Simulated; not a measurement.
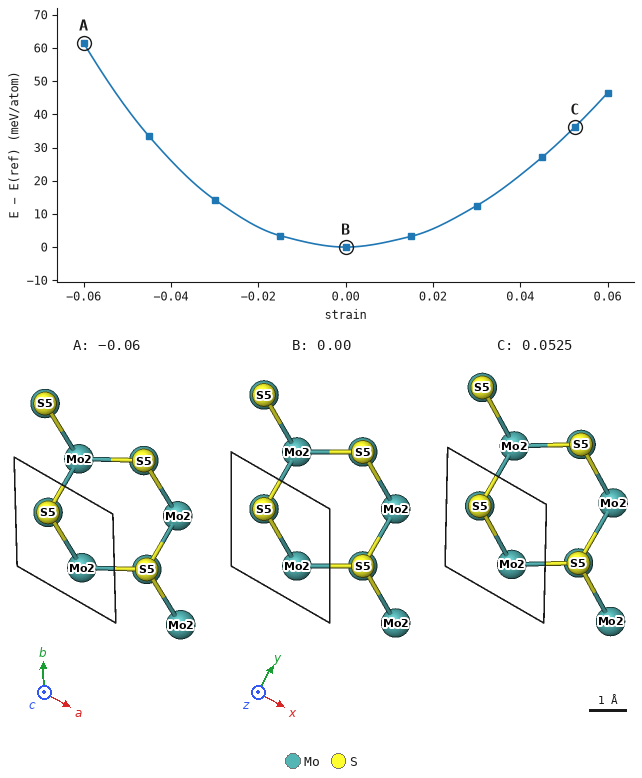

Solid MoS$_{2}$ (P6_3/mmc): the cell is strained along y alone, with the atoms kept at their fractional coordinates. x, y and z are the Cartesian axes of the input. The lettered frames are marked on the plot. A ball-and-stick model of the cell of the calculation, repeated 2 × 2 × 1 with one cell outlined, seen along the c axis.

These are results of an electronic-structure code, DFT PBEsol, scalar-relativistic, plane waves, PAW, not measurements. Set-up: plane-wave cutoff 420 eV; k-point mesh 12 × 12 × 2; occupations gaussian; smearing width 0.05 eV; no spin polarisation. Energies (free energies at the smearing named) are counted from the relaxed crystal.

Question: Describe the profile.

Answer: The lowest computed point lies at the strain 0.00 (0.0 meV/atom). The end points stand at 61.5 meV/atom (−0.06) and 46.4 meV/atom (0.06). The curvature at zero strain, (1/V) d²E/dε², is about 270 GPa; it is C₂₂ with clamped ions. The distortion takes the space group from P6_3/mmc to Cmcm. At the strain −0.06 the cell of the drawing goes b 3.141 → 3.001 Å, γ 120.0° → 121.6°.

Run times: 10 of the runs behind this (PBEsol single point; inputs of 6 atoms) took 4.8 to 13 s of wall time each (median 10 s), on one thread of Intel Xeon Platinum 8488C (Sapphire Rapids). The hosts were shared with other jobs. The program was a development build.
